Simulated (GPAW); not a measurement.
LaAs (space group Fm-3m, No. 225). Coordinates: an entry of the Crystallography Open Database, as set up for an electronic-structure calculation.

```cif
data_structure
_symmetry_space_group_name_H-M 'P 1'
_symmetry_Int_Tables_number 1
_cell_length_a 6.1510
_cell_length_b 6.1510
_cell_length_c 6.1510
_cell_angle_alpha 90.000
_cell_angle_beta 90.000
_cell_angle_gamma 90.000
_cell_volume 232.72
loop_
_atom_site_label
_atom_site_type_symbol
_atom_site_fract_x
_atom_site_fract_y
_atom_site_fract_z
_atom_site_occupancy
La1 La 0.50000 0.00000 0.00000 1
As1 As 0.00000 0.00000 0.00000 1
La2 La 0.50000 0.50000 0.50000 1
As2 As 0.00000 0.50000 0.50000 1
La3 La 0.00000 0.00000 0.50000 1
As3 As 0.50000 0.00000 0.50000 1
La4 La 0.00000 0.50000 0.00000 1
As4 As 0.50000 0.50000 0.00000 1
```

Describe the stacking along [111], with columns A (0, 0), B (1/3, 2/3), C (2/3, 1/3) of the hexagonal mesh spanned by (a − b)/2 and (b − c)/2.

As(A) – La(C) – As(B) – La(A) – As(C) – La(B) (six layers in 10.65 Å).

As layers alone: ABC, the cubic close-packed type.

La: three octahedral sites, counted in one hexagonal cell.

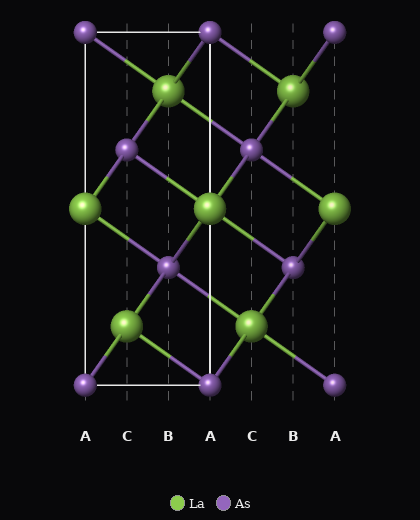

Projection along an edge of the hexagonal mesh, stacking direction [111] upwards. The dashed lines mark the three columns A (0, 0), B (1/3, 2/3) and C (2/3, 1/3). The box is the hexagonal cell of the face-centred cubic lattice. The sequence starts with the first layer at or above the cell's origin.

Time and hardware: a run of the PBE single point behind this (2 atoms in its input) needed 20 s on one thread of Intel Xeon 6975P-C (Granite Rapids). The host was shared with other jobs.
